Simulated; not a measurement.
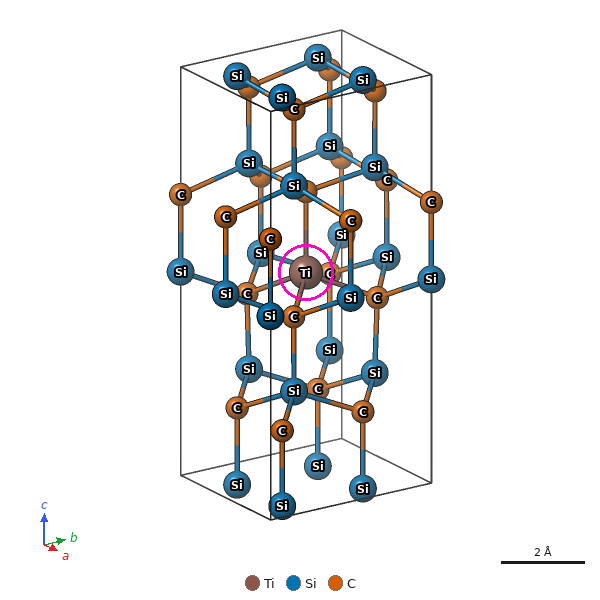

View slightly off an axis, drawn as a ball-and-stick model. The parallelepiped is the supercell. The host is SiC, in a cell of 32 sites, and the cell carries a charge of -1. A ring marks the defect's site.

Which defect is modelled here, and what are its neighbours?

Titanium on a silicon site (a substitutional impurity). It is bonded to four C in a tetrahedral arrangement at about 2.0 Å.

The calculation: unnamed code, DFT PBEsol, scalar-relativistic, plane waves, PAW, with an energy cutoff of 420 eV, a 2×2×2 k-point grid, Gaussian smearing of 0.01 eV, collinear spins.

Is the defect magnetic?

Yes, a net moment of 0.2 μB per cell in this solution, though bands are partly filled on the k-mesh, so it needn't be a moment of the defect.

The atoms were relaxed in the host's cell with DFT PBEsol, scalar-relativistic, plane waves, PAW.

Run time: the PBEsol relaxation behind this (32 atoms in its input) took 44 s (wall time) on 4 threads of Intel Xeon at 2.5 GHz (Skylake/Cascade Lake), with a peak memory of 1.4 GiB. The machine was shared, so the time is rough. The program was a development build.
